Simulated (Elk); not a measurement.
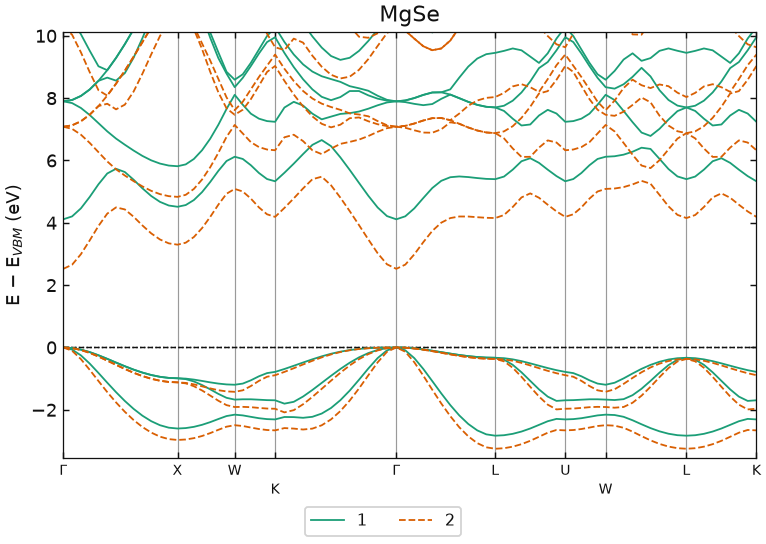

Band structures of zincblende MgSe, space group F-43m (No. 216), 2 atoms in the primitive cell (cubic a = 5.938 Å), by two methods on the same cell. Each is counted from its own valence-band top.

### Which curve is which? The methods: PBEsol, TB-mBJ.

1 is TB-mBJ; 2 is PBEsol. TB-mBJ gives a gap of 4.11 eV along the path and PBEsol gives a gap of 2.52 eV along the path.

Settings. TB-mBJ: all-electron APW+lo, no spin polarisation, no spin-orbit coupling, 8×8×8 k mesh, Fermi-Dirac smearing of 0.05 eV (Elk 11.2.3 (patched build)). PBEsol: all-electron APW+lo, no spin polarisation, no spin-orbit coupling, 8×8×8 k mesh, Fermi-Dirac smearing of 0.05 eV (Elk).

Bands are joined in order of energy. Spin-orbit coupling is left out, which matters for Se. The usual form of MgSe is rocksalt. LDA, GGA and most meta-GGA functionals understate gaps. TB-mBJ: this is a model potential without an energy functional, so only levels have meaning.

Wall-clock times with 2 atoms in the input: PBEsol band structure, 33 s; TB-mBJ band structure, 2 min. They ran on 2 threads of Arm Neoverse V1. Launch command: `OMP_NUM_THREADS=2 elk`. Each time covers all that its run computed. The hosts were shared, so the times are rough.
